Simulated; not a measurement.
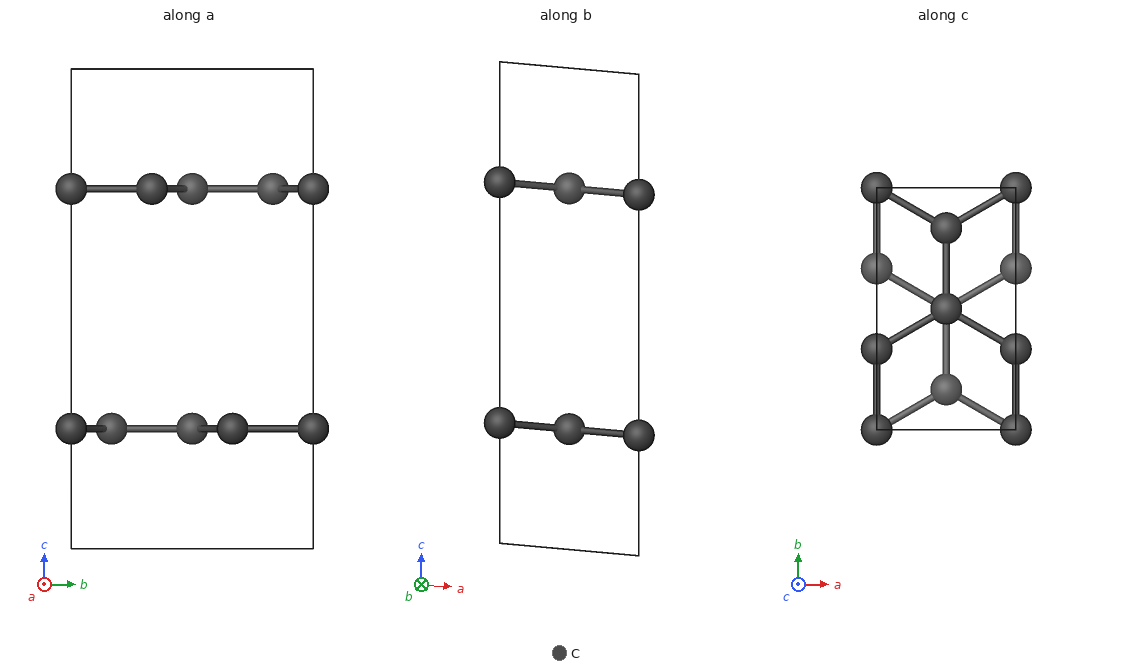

We look at a ball-and-stick model of the crystal along the a axis, along the b axis and along the c axis. The edges of the conventional unit cell are marked.

Bonds shown: C–C up to 1.76 Å (cut-off distances).

The composition is C.

### What is C bonded to?

Three C in a trigonal planar arrangement.

### Describe the bonded network.

The contacts within bonding distance build C layers parallel to (001).

The initial geometry was a structure listed in the Materials Project. Later steps of the study changed the cell or its atoms. A calculation with the program used it as input.

Time and hardware: the run behind this (4 atoms in its input, 2 SCF iterations) took 39 s on one thread of Arm Neoverse V1, with a peak memory of 0.65 GiB. The host was shared, so the time is rough. The program was a development build.
